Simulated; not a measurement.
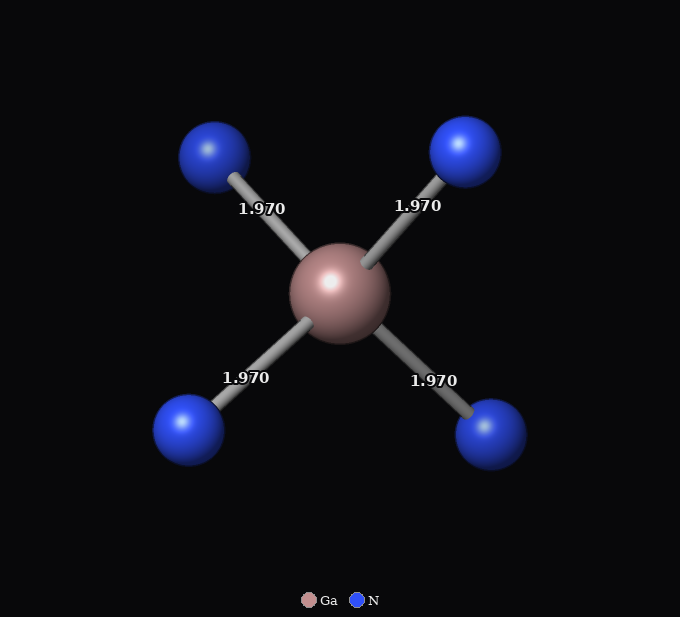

The surroundings of site Ga1 (at 0.000, 0.000, 0.000) in GaN (F-43m), with bond lengths in Å.

Source of the atomic positions: coordinates from a relaxation with DFT, PBE, plane waves, PAW.

```xyz
8
Lattice="4.5484 0.0000 0.0000 0.0000 4.5484 0.0000 0.0000 0.0000 4.5484" Properties=species:S:1:pos:R:3 pbc="T T T"
Ga    0.0000    0.0000    0.0000
N     1.1371    1.1371    1.1371
Ga    0.0000    2.2742    2.2742
N     1.1371    3.4113    3.4113
Ga    2.2742    0.0000    2.2742
N     3.4113    1.1371    3.4113
Ga    2.2742    2.2742    0.0000
N     3.4113    3.4113    1.1371
```

Bond valence s = exp((R0 − d)/b), R0 fitted to published crystal structures with b = 0.37 Å; R0 in Å: Ga3+–N 1.897.

Q: Calculate the bond-valence sum of Ga1 from the bonds drawn.

A: 4 × 0.821 = 3.28 v.u., against a formal valence of 3: overbonded (bonds short for this ion) by 0.28.

Q: And over the whole structure?

A:
```json
{"site": "Ga1", "x, y, z": "0.000, 0.000, 0.000", "formal valence": "+3", "bond-valence sum": "3.37", "difference": "0.37"}
{"site": "N1", "x, y, z": "0.250, 0.250, 0.250", "formal valence": "−3", "bond-valence sum": "3.37", "difference": "0.37"}
```

These sums include all anions within 5 Å. The global instability index (root mean square of the differences over all atoms) is 0.37 v.u.: above 0.2, which by the usual rule of thumb marks a strained structure, or a parameter that doesn't suit the bond. Cells relaxed with PBE tend to have slightly long bonds, which would lower such sums; a cell held at other lengths needn't follow.

Time and hardware: the PBE relaxation behind this (2 atoms in its input) took 3.7 s of wall time on 2 threads of Arm Neoverse V2, with a peak memory of 0.28 GiB. Command: `dft run input.yaml --threads 2 --pin off --max-ram 2211MiB --backend cpu --events-out ev --progress --plain --runs-dir out`. The host was shared, and the program was a development build.
